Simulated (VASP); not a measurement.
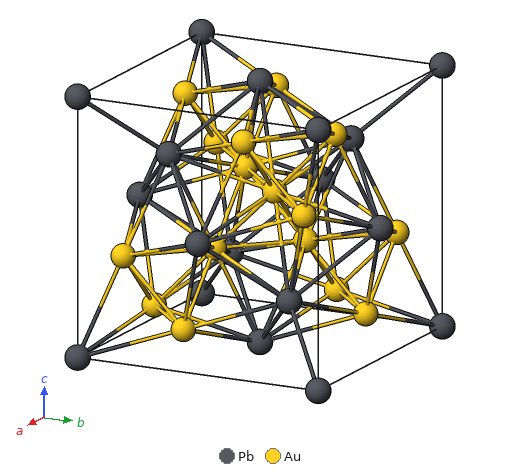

PbAu2, space group Fd-3m:1 (No. 227), a = 8.031 Å, b = 8.031 Å, c = 8.031 Å, α = 90.00°, β = 90.00°, γ = 90.00°

```
site  Wyckoff       x       y       z
  Pb       8a  0.2500  0.2500  0.2500
  Au      16d  0.3750  0.6250  0.3750
```

Source: coordinates from a relaxation with VASP 6.6.1, VASP Kohn-Sham DFT of a periodic cell, optB86b-vdW, VASP PAW PBE potentials, recommended.

**How is the cell volume shared among the sites in a plain Voronoi partition?**

| site | faces above 1 % of the sphere | volume (Å³) | solid angle by neighbour (%) |
| --- | --- | --- | --- |
| Pb | 16 | 24.65 | Au 76 Pb 24 |
| Au | 12 | 20.05 | Au 62 Pb 38 |

Weighted by multiplicity the volumes add up to the cell volume, 517.9 Å³.

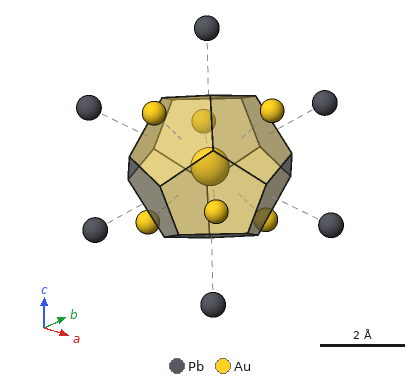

The computed Voronoi cell of Au, with the neighbours that bound it.

Time and hardware: the optB86b-vdW cell relaxation behind this (6 atoms in its input) took 14 min on one MPI rank of Intel Xeon Platinum 8488C (Sapphire Rapids). Command: `mpirun -np 1 vasp_std > vasp.out`. The host was shared with other jobs.
